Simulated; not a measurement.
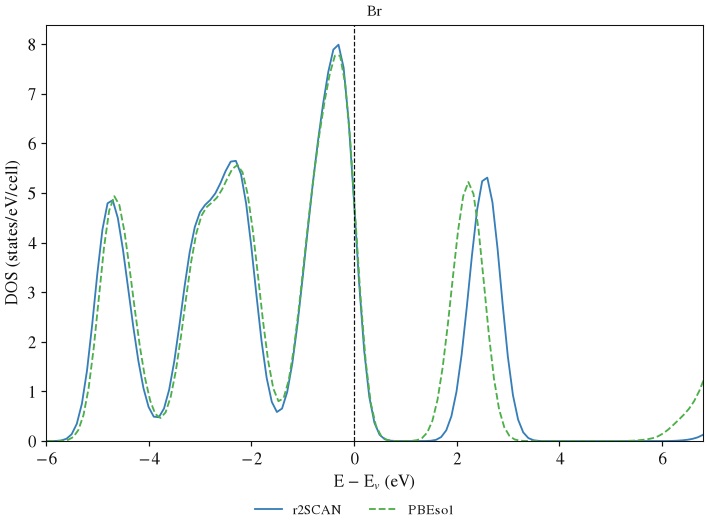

Total densities of states of Br, space group Cmce (No. 64), 4 atoms in the primitive cell (a = 4.09 Å, b = 4.09 Å, c = 8.70 Å, α = 90.00°, β = 90.00°, γ = 69.26°), by two methods on the same cell. The DOS curves are built from the levels of the k mesh with Gaussians 0.55 eV wide, which also blur the band edges; ripples of that width can come from the mesh. Each is counted from its own valence-band top.

### What changes from one method to the other?

r2SCAN gives a gap of 2.16 eV and PBEsol gives a gap of 1.79 eV.

Settings. r2SCAN: built-in PAW, no spin polarisation, no spin-orbit coupling, 7×7×3 k mesh, 500 eV cutoff, Fermi-Dirac smearing of 0.05 eV. PBEsol: built-in PAW, no spin polarisation, no spin-orbit coupling, 7×7×3 k mesh, 420 eV cutoff, Fermi-Dirac smearing of 0.05 eV.

Gaps are the smallest over all k points computed. Spin-orbit coupling is left out, which matters for Br. The PAW data sets were made with another functional. LDA, GGA and most meta-GGA functionals understate gaps. r2SCAN: the k mesh misses the band edges, so the gap on the mesh is wider than the one along the path.

Wall times with 4 atoms in the input: PBEsol band structure, 3.8 s on 2 threads of Intel Xeon 6975P-C (Granite Rapids); r2SCAN band structure, 21 s on 2 threads of Arm Neoverse V2. This isn't a like-for-like benchmark. The hosts were shared, so the times are rough. The program was a development build.
